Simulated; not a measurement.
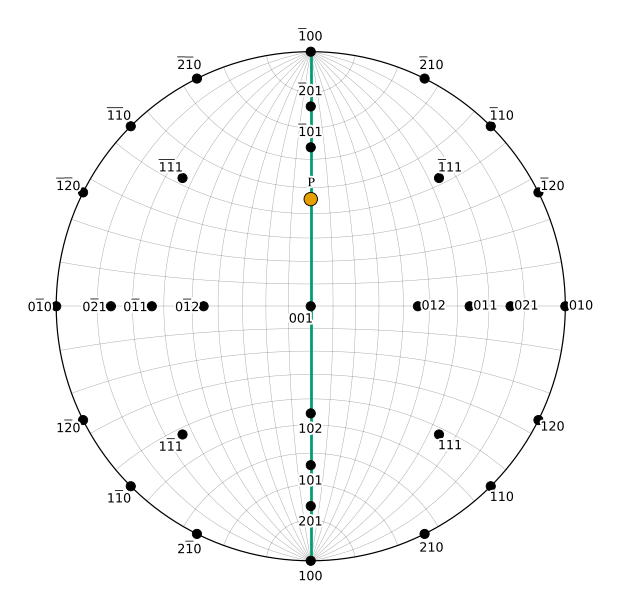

For Ba2NF, the end point of a relaxation with the program, DFT, PBEsol, plane waves, PAW: stereographic projection of plane normals (upper hemisphere) centred on (0 0 1). Geometry calculated from the standardised cell; symmetry tolerance 0.002 Å.

a = 5.599 Å, b = 5.599 Å, c = 11.456 Å, α = 90.00°, β = 90.00°, γ = 90.00°.

Q: Index the pole marked P.

A: P is (−1 0 2), 45.7° from the centre.

Q: Which zone does the coloured great circle trace?

A: The zone [0 1 0]: its poles satisfy k = 0.

Q: What is the angle between the normals of (1 −1 0) and (−2 0 1), and what are their d_hkl = 1/|g|?

A: 133.4°; d = 3.959 Å and 2.720 Å.

Time and hardware: the PBEsol relaxation behind this took 38 s of wall time on 2 threads of AMD EPYC 7R13 (Zen 3). Shared host; development build.
